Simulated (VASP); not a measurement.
## Electronic structure of KS in real space

Input

```
from ase.calculators.vasp import Vasp
from ase.dft.bandgap import bandgap
from ase.io import read

atoms = read('KS.cif')
calc = Vasp(
    directory='calc',
    xc='pbesol',
    pp='PBE',
    setups='recommended',
    prec='Accurate',
    encut=520,
    ediff=1e-07,
    ismear=0,
    sigma=0.1,
    lreal=False,
    lasph=True,
    nelm=80,
    algo='Fast',
    isif=2,
    lwave=False,
    lcharg=True,
    lelf=True,
    lvhar=True,
    kpts=[4, 4, 5],
    gamma=True,
)
atoms.calc = calc

print('energy (eV):', atoms.get_potential_energy())
print('free energy (eV):', atoms.get_potential_energy(force_consistent=True))
print('forces (eV/A):')
print(atoms.get_forces())
print('stress (eV/A^3, Voigt):', atoms.get_stress())
print('Fermi level (eV):', calc.get_fermi_level())
gap, top, bottom = bandgap(calc)
print('band gap (eV):', gap, 'from (spin, k, band)', top, 'to', bottom)
```

Command:

```sh
python run.py
```

Below, planes, directions and counts refer to the conventional cell (a = 8.51 Å, b = 8.51 Å, c = 5.85 Å, α = 90.00°, β = 90.00°, γ = 120.00°).

Space group P-62m; a cell that goes back to a database of computed crystals (as listed there, or changed since), not necessarily the ambient phase.

Level of theory: Kohn-Sham DFT of a periodic cell, PBEsol, VASP PAW PBE potentials, recommended in VASP 6.6.1.

In a PAW calculation such maps are meaningful between the atoms, not at the nuclei.

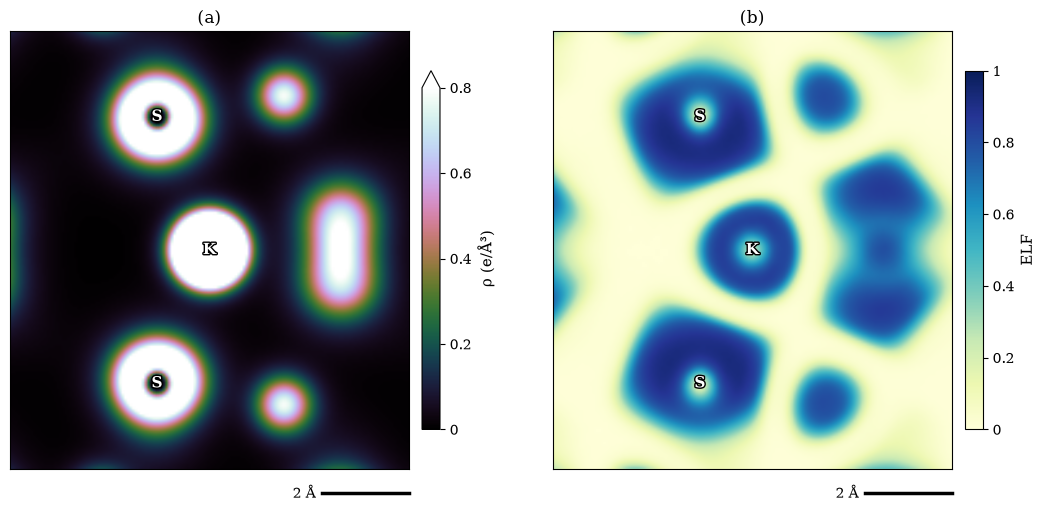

Figure 1. (a) valence electron density; (b) electron localisation function on the (011) plane of the conventional cell.

**Describe what can be read from this map.**

The plane passes through K and S nuclei. Atoms just off the plane (K, 0.9 Å away and S, 0.8 Å away) can leave unmarked features too. K–S (3.31 Å): the density is about 0.08 e/Å³ at the midpoint; the ELF is about 0.15 at the midpoint; an ionic contact with no shared pair. Between the atoms the lowest density in this plane is 0.004 e/Å³. The features right at K lie inside the PAW spheres, where the map follows smoothed inner orbitals and isn't to be read closely.

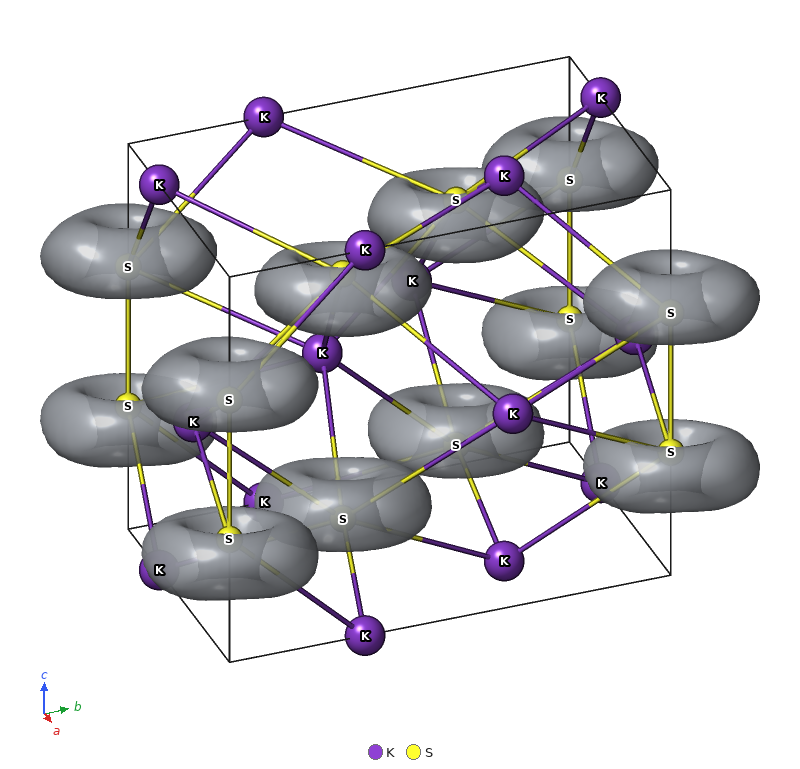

Figure 2. Isosurface of the electron localisation function at 0.85 (grey), seen slightly off an axis. Only the valence region is drawn (cores and ρ < 0.01 e/Å³ removed). Sticks mark near contacts.

**Describe the localisation domains.**

At this value the surface marks out six regions wrapped around S (the valence shell of each), counted in one cell of 12 atoms. Regions shared between cells count once. Profiles from the grid: S–S (2.12 Å): the ELF peaks at about 0.80 between the atoms. K–S (3.14 Å): the ELF peaks at about 0.85 in the valence shell of S, 0.8 Å from its nucleus, and drops to about 0.05 between the two atoms (a closed-shell, largely ionic contact).

**Does the calculation make it a metal, or give it a gap?**

It is gapped, with a Kohn–Sham gap of 1.6 eV at the computed k-points (the band edges may lie off the mesh, which would make the gap smaller).

The PBEsol single point behind this (12 atoms in its input) needed 14 min on one MPI rank of Intel Xeon Platinum 8259CL (Skylake/Cascade Lake). The host was shared with other jobs.
